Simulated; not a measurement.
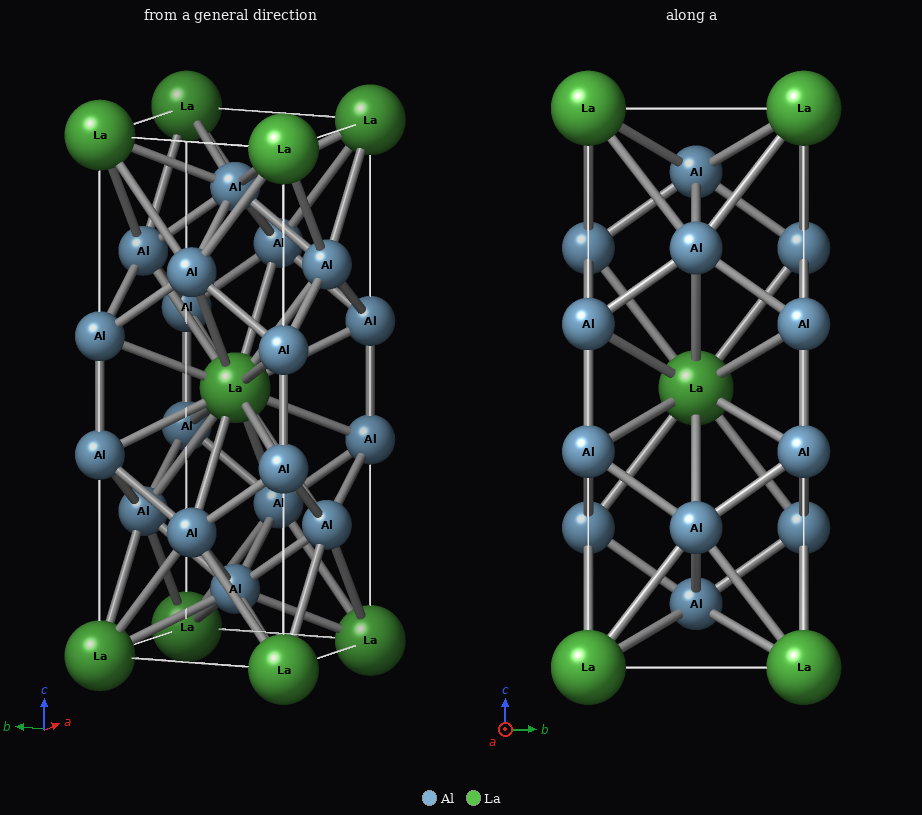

Ball-and-stick representation of a periodic structure, projected from a general direction and along the a axis. The frame is the conventional unit cell; atoms at its boundary are shown with their periodic copies.

Bonds are drawn for Al–Al up to 2.93 Å, Al–La up to 3.81 Å (cut-off distances).

> Determine the stoichiometry.

LaAl₄. The cell holds 2 La, 8 Al, counting shared atoms by their share.

> What kind of lattice is this?

Body-centred tetragonal.

> What space-group symmetry does the structure have?

I4/mmm (No. 139), with Al on 4e, Al on 4d and La on 2a.

> What is the coordination of La?

16 Al.

> What is the topology of the bonding, in broad terms?

The bonds build a three-dimensional framework.

The initial geometry was a structure listed in the Materials Project. Earlier steps of the study, as a rule a relaxation of our own, may have changed the cell and positions, so they can lie some per cent off the listed ones. An electronic-structure calculation with the program was run on it.

The PBE single point behind this (25 atoms in its input) needed 4.1 s of wall time on 8 threads of Intel Xeon 6975P-C (Granite Rapids), with a peak memory of 2.8 GiB. The host was shared with other jobs. The program was a development build.
